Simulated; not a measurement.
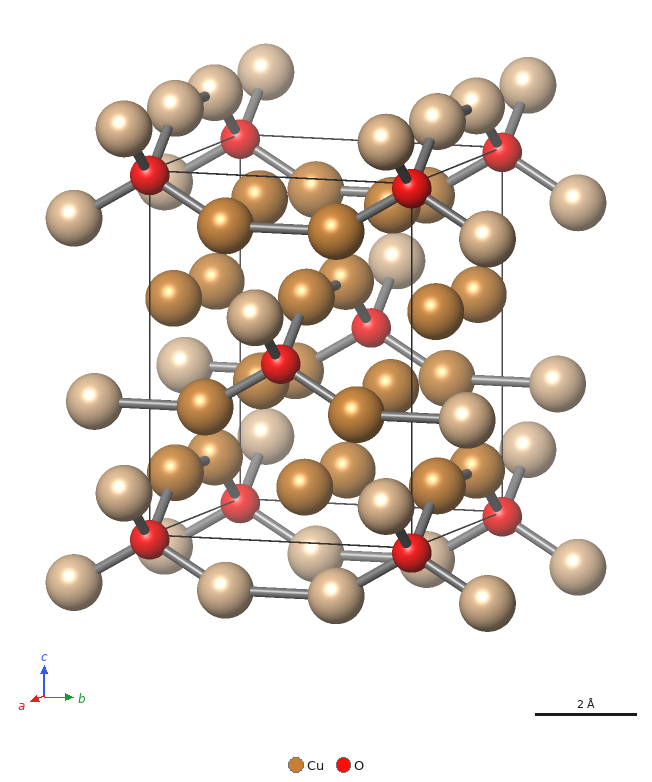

The structure as given in the input (ball-and-stick view of the cell 2 times as large as that of the calculation, set on its symmetry axes, seen slightly off an axis; neighbours outside the cell are drawn fainter).

**Single-point calculation, with input and output: Cu$_{8}$O (part 1 of 2)**

- system: Cu$_{8}$O (Amm2, 9 atoms in the cell)
- method: DFT PBE, scalar-relativistic, plane waves, PAW, spin-polarised

The structure derives from a Materials Project entry. It belongs to a series of runs on one base structure; here: structure listed in a database for this formula (Amm2, No. 38). Figures and captions count atoms from 1; the log counts them from 0 in places.

### Output
```
Engine: dft, aarch64-unknown-linux-gnu
Pseudopotentials: kind: paw
Pseudopotential: Cu, paw, valence charge 19, recommended cutoff 420 eV (normal), Cu.paw
Pseudopotential: O, paw, valence charge 6, recommended cutoff 420 eV (normal), O.paw
Functional definition: PBE
  parameter kappa = 0.804
  parameter beta = 0.06672455060314922
  exchange = pbe_x(kappa = kappa, mu = beta*pi^2/3)
  correlation = pbe_c(beta = beta)
Crystal: 9 atoms, lattice volume = 107.976 Å³
Basis set: ecut = 420 eV, 2101 PW (Γ), exchange–correlation on 72×64×64 points (8 copies of the dense FFT grid, shifted against one another)
Bands: 100, of which v1, the nominal top of the filled ones, is band 79 counted from 1 (78 counted from 0)
Symmetry: 4 space group operations
Space group: Amm2 (ITA 38), of the structure as read, at distance tolerance 4.8e-5 Å
Magnetic group: BNS 38.187 (UNI 285), of the structure as read, at distance tolerance 4.8e-5 Å
k-points: 21 of 64 (time reversal used)
Non-local potential: Cu, projectors of the file, l = 0: 3, l = 1: 2, l = 2: 3, l = 3: 1
Non-local potential: O, projectors of the file, l = 0: 2, l = 1: 2, l = 2: 1
PAW form: soft (Blöchl's): semilocal exchange-correlation on the pseudo side does not see the compensation charge
PAW one-centre angular grid: Cu, 590 points (default); XC on 64 Gauss nodes
PAW one-centre angular grid: O, 110 points (default); XC on 64 Gauss nodes
Initial density: superposition of atomic densities (chi_scale 0.1, normalization cell, long waves kept (reshape's long-wave potential 0.23 eV rms))
Starting moments: Σ|m| = 8 μB on 8 of 9 sites
Initial wavefunctions: pseudopotential atomic-orbital guess
Functional: x = pbe(κ = 0.804, μ = 0.2195149727645171), c = pbe(β = 0.06672455060314922)
SCF iter   1: F=—  HF=-53569.667618 eV  |F-HF|=—  |Δ(HF+E_count)|=         —  Δρ=1.82e-1 (↑1.82e-1 ↓8.40e-2)  dr2=3.91e1  dr2_m=1.13e1  M=1.257 μB ∫|m|=1.668 μB  β_m=0.30  ethr=3.10e-3  ⟨swp⟩=4.9  Hψ=13207  notcnv=0  defer=58
preconditioner: auto → Kerker (q_TF=auto, 2.907 Å⁻¹)  [metal: Δε(μ)=0.013 eV  Ē_g=11.015 eV  σ=0.100 eV  W_gap=0.07  n_scr=44 (ndim 8)  ℏωp=34.6 eV  f_vac=0.000  D(μ)=4.67/eV (n_scr^D=36)]
spin=Collinear: Kerker preconditioning applied to the charge; magnetization (m = ρ↑ − ρ↓) channel mixes plain (no charge-response kernel on spin).
SCF iter   2: F=—  HF=-53566.748189 eV  |F-HF|=—  |Δ(HF+E_count)|=    2.92e0  Δρ=1.03e-1 (↑1.03e-1 ↓7.98e-2)  dr2=6.08e0  dr2_m=7.43e0  M=0.555 μB ∫|m|=1.053 μB  β_m=0.30  ethr=3.10e-3  ⟨swp⟩=2.9  Hψ=8378  notcnv=0  defer=597
SCF iter   3: F=—  HF=-53566.389794 eV  |F-HF|=—  |Δ(HF+E_count)|=   3.58e-1  Δρ=8.17e-2 (↑8.17e-2 ↓5.30e-2)  dr2=5.04e0  dr2_m=3.96e0  M=0.461 μB ∫|m|=0.922 μB  β_m=0.30  ethr=3.10e-3  ⟨swp⟩=2.1  Hψ=5764  notcnv=0  defer=599
SCF iter   4: F=—  HF=-53566.010797 eV  |F-HF|=—  |Δ(HF+E_count)|=   3.79e-1  Δρ=5.61e-2 (↑5.61e-2 ↓4.45e-2)  dr2=1.39e0  dr2_m=2.36e0  M=0.231 μB ∫|m|=0.698 μB  β_m=0.30  ethr=3.10e-3  ⟨swp⟩=2.0  Hψ=4158  notcnv=0  defer=601
SCF iter   5: F=—  HF=-53565.695603 eV  |F-HF|=—  |Δ(HF+E_count)|=   3.15e-1  Δρ=4.88e-2 (↑2.68e-2 ↓4.88e-2)  dr2=5.36e-1  dr2_m=1.33e0  M=0.168 μB ∫|m|=0.529 μB  β_m=0.30  ethr=8.79e-4  ⟨swp⟩=2.2  Hψ=6820  notcnv=0  defer=588
SCF iter   6: F=—  HF=-53565.818810 eV  |F-HF|=—  |Δ(HF+E_count)|=   1.23e-1  Δρ=3.77e-2 (↑1.85e-2 ↓3.77e-2)  dr2=3.66e-1  dr2_m=7.36e-1  M=0.123 μB ∫|m|=0.421 μB  β_m=0.30  ethr=3.39e-4  ⟨swp⟩=2.0  Hψ=4186  notcnv=0  defer=591
SCF iter   7: F=—  HF=-53565.872975 eV  |F-HF|=—  |Δ(HF+E_count)|=   5.42e-2  Δρ=2.88e-2 (↑1.34e-2 ↓2.88e-2)  dr2=2.52e-1  dr2_m=4.08e-1  M=0.093 μB ∫|m|=0.338 μB  β_m=0.30  ethr=2.31e-4  ⟨swp⟩=1.0  Hψ=3609  notcnv=0  defer=591
SCF iter   8: F=—  HF=-53565.864399 eV  |F-HF|=—  |Δ(HF+E_count)|=   8.58e-3  Δρ=1.62e-2 (↑1.62e-2 ↓1.43e-2)  dr2=1.30e-2  dr2_m=2.27e-1  M=0.072 μB ∫|m|=0.273 μB  β_m=0.30  ethr=1.60e-4  ⟨swp⟩=2.2  Hψ=5830  notcnv=0  defer=591
Mixer restart at iter 8: flushing history
spin-set hold released at iteration 8 (site moments contracting): the magnetisation degrees of freedom join the quasi-Newton model from the next iteration; the mixer history was flushed
SCF iter   9: F=—  HF=-53565.886810 eV  |F-HF|=—  |Δ(HF+E_count)|=   2.24e-2  Δρ=1.24e-2 (↑1.24e-2 ↓1.05e-2)  dr2=6.05e-3  dr2_m=1.28e-1  M=0.055 μB ∫|m|=0.219 μB  β_m=0.65  ethr=8.25e-6  ⟨swp⟩=2.0  Hψ=5587  notcnv=0  defer=588
SCF iter  10: F=—  HF=-53565.931842 eV  |F-HF|=—  |Δ(HF+E_count)|=   4.50e-2  Δρ=5.59e-3 (↑5.59e-3 ↓4.77e-3)  dr2=8.29e-2  dr2_m=3.64e-4  M=0.004 μB ∫|m|=0.037 μB  β_m=0.50  ethr=3.83e-6  ⟨swp⟩=2.1  Hψ=7373  notcnv=0  defer=588
SCF iter  11: F=—  HF=-53565.919837 eV  |F-HF|=—  |Δ(HF+E_count)|=   1.20e-2  Δρ=1.03e-3 (↑1.03e-3 ↓9.01e-4)  dr2=2.59e-3  dr2_m=1.53e-4  M=0.002 μB ∫|m|=0.030 μB  β_m=0.73  ethr=3.83e-6  ⟨swp⟩=2.0  Hψ=7794  notcnv=0  defer=588
SCF iter  12: F=—  HF=-53565.919278 eV  |F-HF|=—  |Δ(HF+E_count)|=   5.59e-4  Δρ=8.61e-4 (↑7.21e-4 ↓8.61e-4)  dr2=1.30e-3  dr2_m=2.03e-5  M=0.001 μB ∫|m|=0.009 μB  β_m=0.62  ethr=1.64e-6  ⟨swp⟩=2.0  Hψ=5632  notcnv=0  defer=588
SCF iter  13: F=—  HF=-53565.919212 eV  |F-HF|=—  |Δ(HF+E_count)|=   6.63e-5  Δρ=4.37e-4 (↑4.13e-4 ↓4.37e-4)  dr2=4.93e-4  dr2_m=1.67e-5  M=0.001 μB ∫|m|=0.008 μB  β_m=0.57  ethr=8.22e-7  ⟨swp⟩=2.4  Hψ=6777  notcnv=0  defer=585
SCF iter  14: F=—  HF=-53565.919209 eV  |F-HF|=—  |Δ(HF+E_count)|=   2.21e-6  Δρ=3.13e-4 (↑2.10e-4 ↓3.13e-4)  dr2=1.72e-4  dr2_m=8.64e-6  M=0.001 μB ∫|m|=0.006 μB  β_m=0.78  ethr=3.12e-7  ⟨swp⟩=2.0  Hψ=5376  notcnv=0  defer=585
SCF iter  15: F=—  HF=-53565.919280 eV  |F-HF|=—  |Δ(HF+E_count)|=   7.04e-5  Δρ=4.43e-4 (↑3.94e-4 ↓4.43e-4)  dr2=4.73e-4  dr2_m=2.70e-6  M=0.001 μB ∫|m|=0.003 μB  β_m=0.58  ethr=1.09e-7  ⟨swp⟩=2.0  Hψ=6922  notcnv=0  defer=585  recentre
SCF iter  16: F=—  HF=-53565.919202 eV  |F-HF|=—  |Δ(HF+E_count)|=   7.79e-5  Δρ=5.50e-5 (↑4.85e-5 ↓5.50e-5)  dr2=1.15e-5  dr2_m=6.67e-7  M=0.000 μB ∫|m|=0.001 μB  β_m=0.63  ethr=1.09e-7  ⟨swp⟩=2.0  Hψ=6965  notcnv=0  defer=585
SCF iter  17: F=—  HF=-53565.919220 eV  |F-HF|=—  |Δ(HF+E_count)|=   1.80e-5  Δρ=5.84e-5 (↑5.84e-5 ↓5.25e-5)  dr2=1.37e-5  dr2_m=9.47e-8  M=0.000 μB ∫|m|=0.000 μB  β_m=0.63  ethr=7.30e-9  ⟨swp⟩=2.0  Hψ=5617  notcnv=0  defer=585
SCF iter  18: F=—  HF=-53565.919219 eV  |F-HF|=—  |Δ(HF+E_count)|=   8.79e-7  Δρ=3.15e-5 (↑3.15e-5 ↓2.84e-5)  dr2=4.40e-6  dr2_m=3.97e-8  M=0.000 μB ∫|m|=0.000 μB  β_m=0.56  ethr=7.30e-9  ⟨swp⟩=2.0  Hψ=5182  notcnv=0  defer=585
SCF iter  19: F=—  HF=-53565.919219 eV  |F-HF|=—  |Δ(HF+E_count)|=   4.76e-7  Δρ=1.46e-5 (↑1.46e-5 ↓1.38e-5)  dr2=7.23e-7  dr2_m=1.75e-8  M=0.000 μB ∫|m|=0.000 μB  β_m=0.52  ethr=2.78e-9  ⟨swp⟩=2.0  Hψ=5272  notcnv=0  defer=585
SCF iter  20: F=—  HF=-53565.919218 eV  |F-HF|=—  |Δ(HF+E_count)|=   1.10e-7  Δρ=9.47e-6 (↑4.59e-6 ↓9.47e-6)  dr2=2.63e-7  dr2_m=2.00e-8  M=-0.000 μB ∫|m|=0.000 μB  β_m=0.57  ethr=4.58e-10  ⟨swp⟩=2.0  Hψ=5584  notcnv=0  defer=585
SCF iter  21: F=—  HF=-53565.919218 eV  |F-HF|=—  |Δ(HF+E_count)|=   2.12e-8  Δρ=7.30e-6 (↑7.30e-6 ↓5.98e-6)  dr2=1.01e-7  dr2_m=9.60e-9  M=-0.000 μB ∫|m|=0.000 μB  β_m=0.67  ethr=6.33e-11  ⟨swp⟩=8.9  Hψ=18107  notcnv=0
iter 22 did not close the SCF: its close was put off for a magnetic moment that had not settled (scf_convergence_deferred on its scf_iter line)
SCF iter  22: F=-53565.919218 eV  HF=-53565.919218 eV  |F-HF|=2.93e-8  |Δ(HF+E_count)|=   5.17e-9  Δρ=3.51e-6 (↑3.51e-6 ↓2.45e-6)  dr2=2.36e-8  dr2_m=8.73e-10  M=-0.000 μB ∫|m|=0.000 μB  β_m=0.49  ethr=6.33e-11  ⟨swp⟩=3.0  Hψ=10238  notcnv=0
iter 23 did not close the SCF: its close was put off for a magnetic moment that had not settled (scf_convergence_deferred on its scf_iter line)
SCF iter  23: F=-53565.919218 eV  HF=-53565.919218 eV  |F-HF|=1.50e-8  |Δ(HF+E_count)|=   3.25e-9  Δρ=2.30e-6 (↑2.18e-6 ↓2.30e-6)  dr2=1.37e-8  dr2_m=3.03e-10  M=-0.000 μB ∫|m|=0.000 μB  β_m=0.39  ethr=1.49e-11  ⟨swp⟩=1.2  Hψ=11265  notcnv=0
SCF iter  24: F=-53565.919218 eV  HF=-53565.919218 eV  |F-HF|=8.73e-10  |Δ(HF+E_count)|=   1.43e-9  Δρ=7.62e-7 (↑6.99e-7 ↓7.62e-7)  dr2=1.23e-9  dr2_m=9.65e-11  M=-0.000 μB ∫|m|=0.000 μB  ethr=8.66e-12  ⟨swp⟩=1.4  Hψ=9879  notcnv=0
WARN: the starting moments were not kept: the SCF closed with an absolute magnetisation of 1.0e-5 μB, where they sum to 8 μB in size (8 sites). That is at most 0.1 of that sum. Measured as dr2_m measures the in/out step, that magnetisation stands 3.3e-11 eV from none, at or under the dr2_threshold of 1.0e-7 eV: it is no larger than a step whose dr2_m would equal this threshold. The system may hold no moment; this SCF shows only that its start led to no more than that. To try another start: raise the starting moments (crystal.atoms[].spin, magnetization.per_species, magnetization.initial_magnetization, or on a non-collinear deck that types none of these the spinor_matrix: blocks that start its atoms; where the total moment is fixed, keep their sum and leave initial_magnetization as it is; typed ones take the place of any that the run laid by itself, positive ones on a crystal's lanthanoids without a Hubbard term where scf.initial_density.shell_occupations: [] is typed) or, if the notice of its spin-set hold's release reads "site moments contracting" or "site moments show no strong build", lengthen the hold (scf.mixing.spin_hold: { on: { confirm: 4 } }). Each may lead to a state that holds a moment. A second SCF, from the converged charge density, with the starting moments and any scf.initial_density.shell_occupations laid on it anew, would have followed, and was not run: the deck does not ask for one (magnetization.retry_lost_moments is false, the default). To let it run, set magnetization.retry_lost_moments: true and run the deck again, where that key's refused combinations let it; where memory then withholds it, that run's warning says so.
SCF 1 converged in 24 iterations: F = -53565.919218 eV  dr2 = 1.23e-9
  greatest PAW one-centre occupation: 1.000 electrons in one spin orbital (limit 2), on the Cu atom at site 5 (counted from 0), in its partial waves of l = 0
```

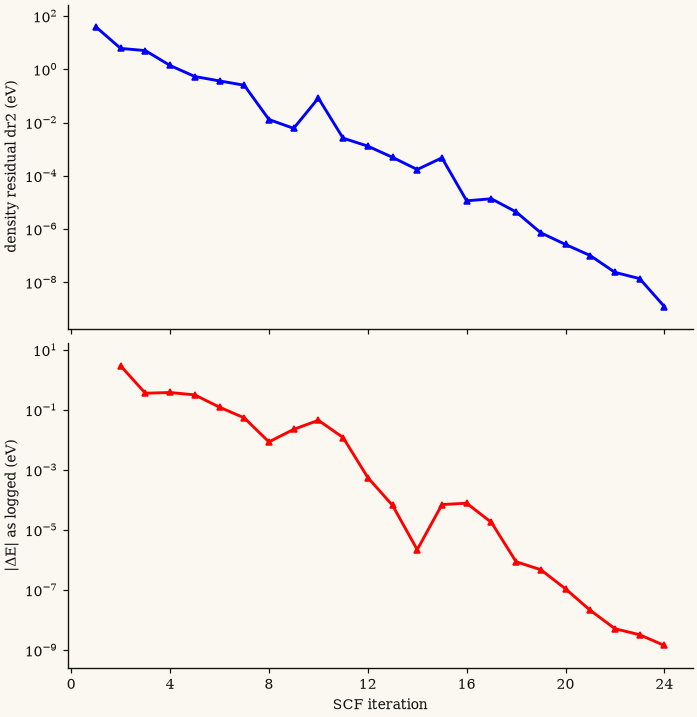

Convergence of the self-consistent field: density residual dr2 and size of the energy change against the SCF iteration. The residual falls unevenly and jumps up by a factor of two or more 2 times on the way down.

```
SCF converged after 24 iterations
Magnetization: -0.0000 μB (79.0000 up, 79.0000 down)
Absolute magnetization: 0.0000 μB (∫|ρ↑−ρ↓|, with the PAW one-centre terms)
Spin contamination: 0.0000 ħ² per cell (⟨S²⟩ above its minimum at these occupations)
Per-site moments (μB) at R_I (Å): [(-6.603459289908951e-7, 0.7618800136570296), (-6.60345928398292e-7, 0.7618800136570296), (1.5119935953115783e-7, 1.0397947650020851), (1.5119936003474898e-7, 1.0397947650020851), (1.0476860644213798e-7, 1.040033385942375), (1.0476860648344776e-7, 1.040033385942375), (-6.467490306977727e-7, 0.7842472340235666), (-6.467490309552442e-7, 0.7842472340235667), (-3.3972702168755526e-6, 0.7618800136570296)]
Free energy (F): -53565.919218 eV
Harris-Foulkes:  -53565.919218 eV  (|F-HF|=8.73e-10)
Internal energy: -53565.910144 eV  (E = F + TS)
E sigma→0 (E₀):  -53565.914681 eV
Entropy (-TS):   -0.009075 eV (-1.008 meV/atom)
Fermi energy:    15.029155 eV
--- Per-component energies (eV) ---
  E_band       = -3092.322936
  E_kinetic    = 2571.734284
  E_local      = -34344.910186  (includes V_loc(G=0)·N_el)
  E_nonlocal   = 3179.201587
  E_hartree    = 15090.348656
  E_xc         = -786.092650
  E_vxc        = -1013.183179  (∫ρ·V_xc dr)
  E_paw        = -13469.666597  (= ΣΔE_a)
  E_vpaw       = -3665.866632  (= ΣTr[D̂ρ^β])
  E_aug_tail   = 0.004482  (compensation charges beyond the density's cutoff)
  E_ewald      = -25806.529720
  E_smearing   = -0.009075  (= −TS)
  E_closure    = -0.000000  (closes the sum)
  Σ components = -53565.919218   (vs F -53565.919218, Δ=0.00e0)
```

Cost: the PBE single point behind this (9 atoms in its input) took 27 s (wall time) on 4 threads of Arm Neoverse V2, with a peak memory of 0.7 GiB. The command was `dft run input.yaml --threads 4 --pin off --max-ram 10240MiB --backend cpu --events-out ev --progress --plain --runs-dir out`. The host was shared, and the program was a development build.
